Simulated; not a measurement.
System: ZrO₂, space group I4_1/amd (No. 141).

Starting cell:
```yaml
crystal:
  lattice:
    - [-2.00669, 2.00669, 5.34798]
    - [2.00669, -2.00669, 5.34798]
    - [2.00669, 2.00669, -5.34798]
  atoms:
    - { symbol: Zr, position: [0.00000, 0.00000, 0.00000] }
    - { symbol: Zr, position: [0.75000, 0.25000, 0.50000] }
    - { symbol: O, position: [0.79864, 0.79864, 0.00000] }
    - { symbol: O, position: [0.20136, 0.20136, 0.00000] }
    - { symbol: O, position: [0.95136, 0.45136, 0.50000] }
    - { symbol: O, position: [0.54864, 0.04864, 0.50000] }
```

Displacement pattern for amplitude 1 (x, y, z for each atom, in the order of the cell):
| atom | x | y | z |
| --- | --- | --- | --- |
| Zr1 | 0.00 | 0.00 | 0.00 |
| Zr2 | 0.00 | 0.00 | 0.00 |
| O3 | 0.00 | 0.00 | 1.00 |
| O4 | 0.00 | 0.00 | −1.00 |
| O5 | 0.00 | 0.00 | 1.00 |
| O6 | 0.00 | 0.00 | −1.00 |

Computed with an electronic-structure code: a normal mode of the cell frozen into a crystal at growing amplitude, by plane-wave density functional theory with PAW datasets, free energies less that of the undisturbed cell; scalar-relativistic. Level: r2SCAN, no spin polarisation.

wave cutoff 500 eV; k mesh 8×8×8; occupations Gaussian; smearing width 0.05 eV; k shift (0, 0, 0) (mesh steps); start relaxed.

The points at mode amplitude −0.15, −0.05, 0.1 and 0.2 follow from computed ones by symmetry.

What does the calculation give for the energy change and force along the mode against mode amplitude? The mode amplitude takes the values −0.200, −0.150, −0.100, −0.050, 0.000, 0.050, 0.075, 0.100, 0.125, 0.150, 0.175, 0.200 Å.

The energy rises on both sides of the starting structure, which is therefore the lowest of these points. The energy change is 1421.6 meV/cell at mode amplitude −0.200 Å and 1421.6 meV/cell at 0.200 Å; the lowest computed point is at mode amplitude 0.000 Å (0.0 meV/cell). The force along the mode falls from 14.7 eV/Å at mode amplitude −0.200 Å to −14.7 eV/Å at 0.200 Å, and changes sign near 0.000 Å. The harmonic force constant k (E = k x²/2 near the start) is 68.5 eV/Å². The phonon wavenumber is 540 cm⁻¹.

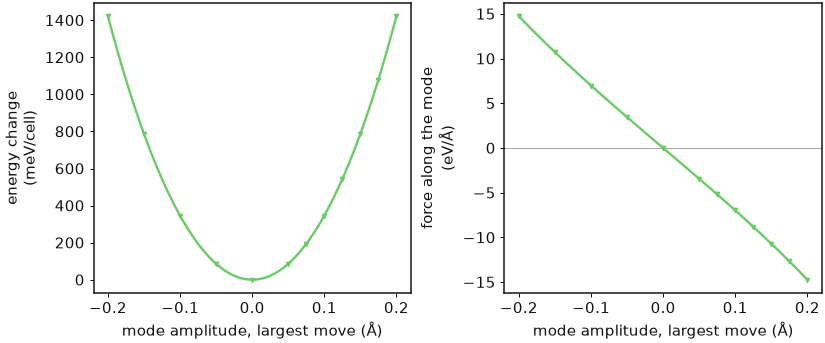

Time and hardware: 8 of the runs behind this (r2SCAN single point; inputs of 6 atoms) took 13 to 29 s of wall time each (median 19 s), on 1 to 2 threads of AMD EPYC 7R43 (Zen 3) or Intel Xeon Platinum 8259CL (Skylake/Cascade Lake). Launch command of the longest: `dft run input.yaml --threads 1 --pin off --max-ram 2560MiB --backend cpu --events-out ev --progress --plain --runs-dir out`. The hosts were shared, so the times are rough. The program was a development build.
